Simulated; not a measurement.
# Run report: BAs, geometry relaxation (part 1 of 5)

The run: geometry relaxation of BAs (16 atoms in the cell). Method and program: DFT PBE, scalar-relativistic, plane waves, PAW, spin-polarised.

The structure derives from an entry of the Crystallography Open Database. It belongs to a series of runs on one base structure; here: wire along [1 1 1], 16 atoms a period.

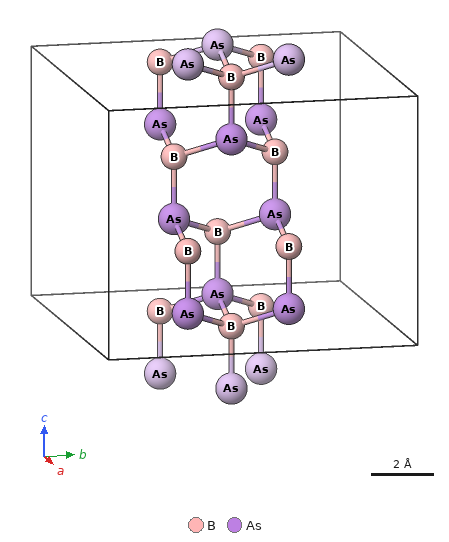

The input geometry (ball-and-stick view of the cell of the calculation, with the vacuum cut short, seen slightly off an axis; neighbours outside the cell are drawn fainter). An atom can appear more than once, as a periodic image.

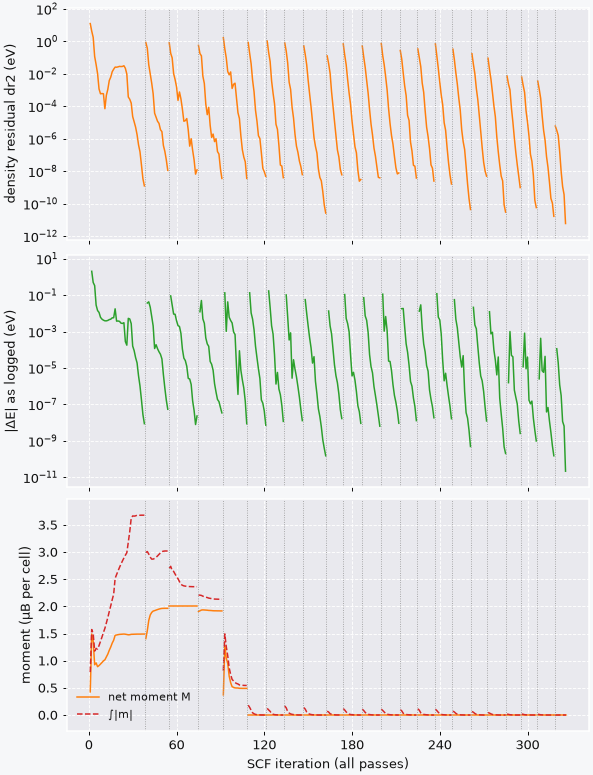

Convergence of the self-consistent field: density residual dr2, size of the energy change and magnetic moment against the SCF iteration. The dotted lines part the SCF passes of the relaxation: geometry steps, rejected trials and re-solves on a re-selected basis. The 23 passes take 8 to 38 iterations each, 326 in all. The net moment goes from 0.4 to 0.0 μB per cell, with excursions between 0.0 and 2.0 on the way, and ∫|m| falls to zero.

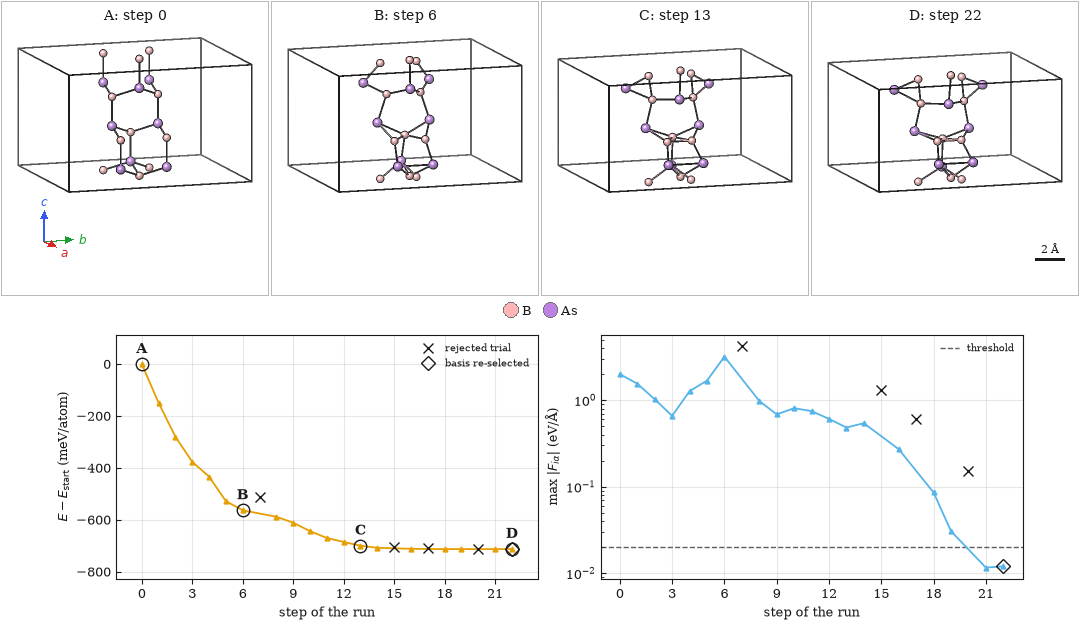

Frames of the relaxation (ball-and-stick view of the cell of the calculation, with the vacuum cut short, seen slightly off an axis) above the curves, on which the letters mark them (the first geometry is step 0 here and step 1 in the log).

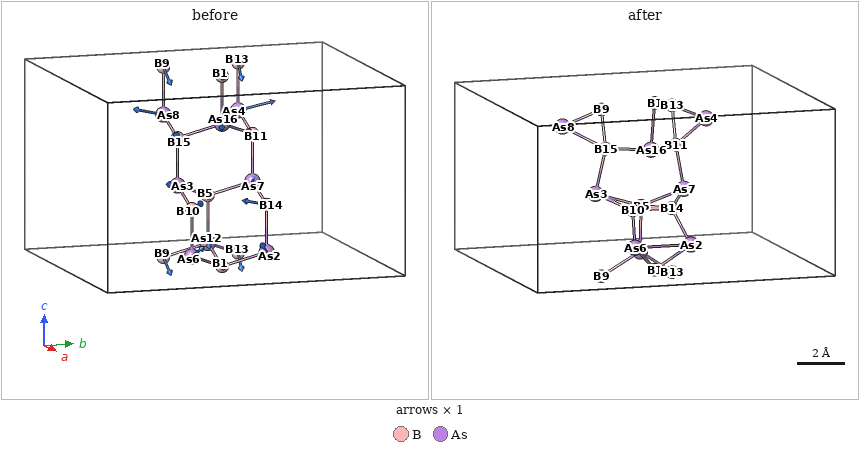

Before (left) and after (right) the relaxation, at one scale (ball-and-stick view of the cell of the calculation, with the vacuum cut short, seen slightly off an axis). The blue arrows give the displacements (without the part carried along by the change of the cell), at true length. Over 21 geometry steps the energy falls by 713 meV per atom. Largest force component: 2 eV/Å at the start, 0.012 eV/Å at the end. The line search rejected the trial steps at points 7, 15, 17, 20 (counted from 0) and went back. The largest moves relative to the cell, 1.68 Å, are those of As4 and As8. By element the largest moves are As 1.68 Å, B 1.27 Å. Along the periodic axis the drawn cell goes c 8.329 → 7.303 Å (−12.3 %). Distances before and after: B11–B13 3.400 → 1.719 Å, B5–B10 3.400 → 1.763 Å, B10–B14 3.400 → 1.771 Å, As2–As6 3.400 → 2.535 Å. New near contacts form: As2–As6 (3.40 → 2.53 Å), B10–B14 (3.40 → 1.77 Å), B11–B13 (3.40 → 1.72 Å), B5–B10 (3.40 → 1.76 Å). Among the angles that change: As4–B13–As12 109.5° → 169.7°, B5–As7–B14 109.5° → 49.5°, B9–As8–B15 109.5° → 51.3°. A last SCF at the same geometry on a re-selected plane-wave basis shifts the energy by +0.6 meV per atom. (Atoms are counted from 1 in the order of the input.)

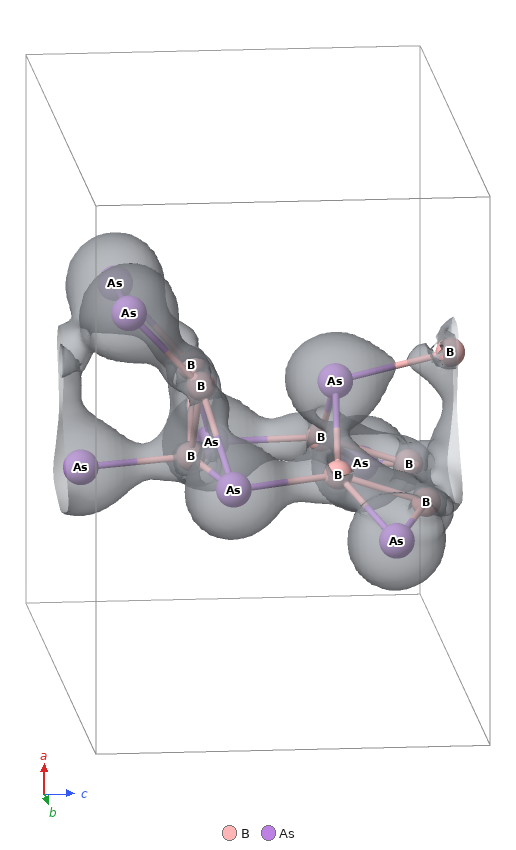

Isosurface of the valence electron density at 0.6 e/Å³ (grey), seen from the side, at a tilt. Sticks mark near contacts. At this value the density is joined into chains; it holds about 70 % of the electrons treated as valence. It is pinched off along the As–As (2.53 Å) contacts. On the grid the lowest density along these lines, outside the cores, is 0.87 e/Å³ (B–B, 1.72 Å), 0.99 e/Å³ (B–As, 1.83 Å), 0.45 e/Å³ (As–As, 2.53 Å) and 0.8 e/Å³ (B–B, 1.76 Å). The plotted fields are those of the smooth pseudo-waves, so they aren't physical inside the PAW spheres.

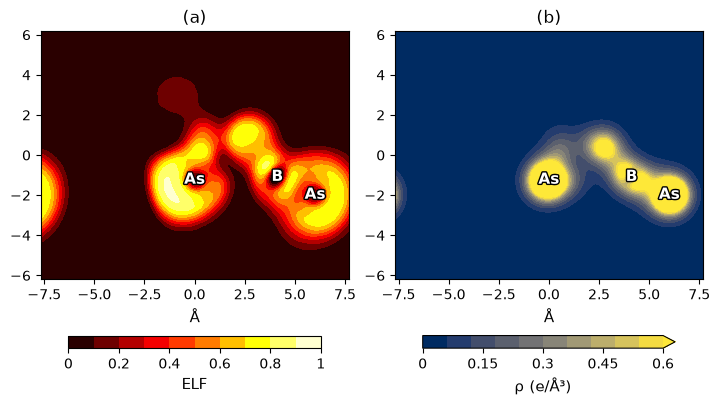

(a) electron localisation function; (b) valence pseudo-density on the (011̄) plane of the calculation cell, a cut from vacuum to vacuum. The density dies away to nearly zero in the vacuum.

The input that produced these results follows, with the program's output.

## Input file
```yaml
crystal:
  lattice:
    - [12.9, 0.0, 0.0]
    - [0.0, 12.7, 0.0]
    - [0.0, 0.0, 8.3291246037]
  atoms:
    - { symbol: B, position: [0.5760927712, 0.5, 0.0], spin: 0.3 }
    - { symbol: As, position: [0.6521855423, 0.6338720819, 0.0833333333], spin: 0.3 }
    - { symbol: As, position: [0.5, 0.3661279181, 0.4166666667], spin: 0.3 }
    - { symbol: As, position: [0.3478144577, 0.6338720819, 0.75], spin: 0.3 }
    - { symbol: B, position: [0.4239072288, 0.5, 0.3333333333], spin: 0.3 }
    - { symbol: As, position: [0.6521855423, 0.3661279181, 0.0833333333], spin: 0.3 }
    - { symbol: As, position: [0.5, 0.6338720819, 0.4166666667], spin: 0.3 }
    - { symbol: As, position: [0.3478144577, 0.3661279181, 0.75], spin: 0.3 }
    - { symbol: B, position: [0.3478144577, 0.3661279181, 0.0], spin: 0.3 }
    - { symbol: B, position: [0.6521855423, 0.3661279181, 0.3333333333], spin: 0.3 }
    - { symbol: B, position: [0.5, 0.6338720819, 0.6666666667], spin: 0.3 }
    - { symbol: As, position: [0.4239072288, 0.5, 0.0833333333], spin: 0.3 }
    - { symbol: B, position: [0.3478144577, 0.6338720819, 0.0], spin: 0.3 }
    - { symbol: B, position: [0.6521855423, 0.6338720819, 0.3333333333], spin: 0.3 }
    - { symbol: B, position: [0.5, 0.3661279181, 0.6666666667], spin: 0.3 }
    - { symbol: As, position: [0.5760927712, 0.5, 0.75], spin: 0.3 }
basis:
  ecutwfc: 420
kpoints:
  mp_grid: { grid: [1, 1, 4] }
hamiltonian:
  xc: pbe
scf:
  occupations: { method: gaussian, width: 0.05 }
  lower_state_search: "off"
output:
  forces: true
  stress: true
  eigenvalues: true
  populations: true
  write_density: true
  write_potential: true
  elf: true
  volumetric_format: npy
magnetization:
  spin_polarized: true
relax:
  adjacent_minimum: "off"
  f_tol: 0.02
  max_steps: 45
  cell: { fix: [a, b, alpha, beta, gamma], stress_tol: 0.03 }
```

Launch command:
```bash
dft run input.yaml --threads 4 --pin off --max-ram 11264MiB --backend cpu --events-out ev --progress --plain --runs-dir out
```

## What the program printed
```
Engine: dft, x86_64-unknown-linux-gnu
Pseudopotentials: kind: paw
Pseudopotential: B, paw, valence charge 3, recommended cutoff 420 eV (normal), B.paw
Pseudopotential: As, paw, valence charge 15, recommended cutoff 420 eV (normal), As.paw
Functional definition: PBE
  parameter kappa = 0.804
  parameter beta = 0.06672455060314922
  exchange = pbe_x(kappa = kappa, mu = beta*pi^2/3)
  correlation = pbe_c(beta = beta)
Crystal: 16 atoms, lattice volume = 1364.560 Å³
Basis set: ecut = 420 eV, 26671 PW (Γ), exchange–correlation on 180×180×120 points (8 copies of the dense FFT grid, shifted against one another)
Bands: 91, of which v1, the nominal top of the filled ones, is band 72 counted from 1 (71 counted from 0)
Symmetry: 2 space group operations
Space group: Pm (ITA 6), of the structure as read, at distance tolerance 1.1e-4 Å
Magnetic group: BNS 6.18 (UNI 25), of the structure as read, at distance tolerance 1.1e-4 Å
k-points: 3 of 4 (time reversal used)
Non-local potential: B, projectors of the file, l = 0: 2, l = 1: 2, l = 2: 1
Non-local potential: As, projectors of the file, l = 0: 2, l = 1: 2, l = 2: 3, l = 3: 1
PAW form: soft (Blöchl's): semilocal exchange-correlation on the pseudo side does not see the compensation charge
PAW one-centre angular grid: B, 110 points (default); XC on 64 Gauss nodes
PAW one-centre angular grid: As, 590 points (default); XC on 64 Gauss nodes
Initial density: superposition of atomic densities (neutral atoms: chi_scale 0, normalization atom)
Starting moments: Σ|m| = 4.8 μB on 16 of 16 sites
Initial wavefunctions: pseudopotential atomic-orbital guess
Functional: x = pbe(κ = 0.804, μ = 0.2195149727645171), c = pbe(β = 0.06672455060314922)
```

The PBE cell relaxation behind this (16 atoms in its input) took 18 min (wall time) on 4 threads of AMD EPYC 7R43 (Zen 3), with a peak memory of 2.5 GiB. The host was shared, and the program was a development build.
